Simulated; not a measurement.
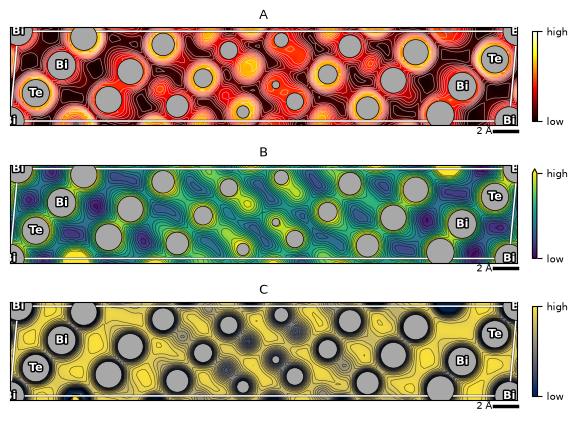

Bi4Te3: 3 fields on the (111) plane of the conventional cell, with unlabelled colour scales. Grey discs cover the atomic cores.

Space group R-3m.

Computed with DFT PBE, spin-orbit coupling, plane waves, PAW.

Match the panels to the quantities (electron localisation function, electrostatic potential energy of an electron and valence pseudo-density).

Panel A: electron localisation function. Panel B: valence pseudo-density. Panel C: electrostatic potential energy of an electron (low next to the atoms, rising into the space between them). From the grid: Bi–Te (3.11 Å): ρ is about 0.27 e/Å³ halfway; the ELF peaks at about 0.65 in the valence shell of Te, 1.3 Å from its nucleus, and drops to about 0.35 between the two atoms. Bi–Te (3.29 Å): the density is about 0.19 e/Å³ at the midpoint; the ELF peaks at about 0.65 in the valence shell of Te, 1.3 Å from its nucleus, and drops to about 0.30 between the two atoms.

Timing: a run of the PBE single point with spin-orbit coupling behind this (7 atoms in its input) took 2.6 min (wall time) on 8 threads of Arm Neoverse V1, with a peak memory of 5.7 GiB. The host was shared, so the time is rough. The program was a development build.
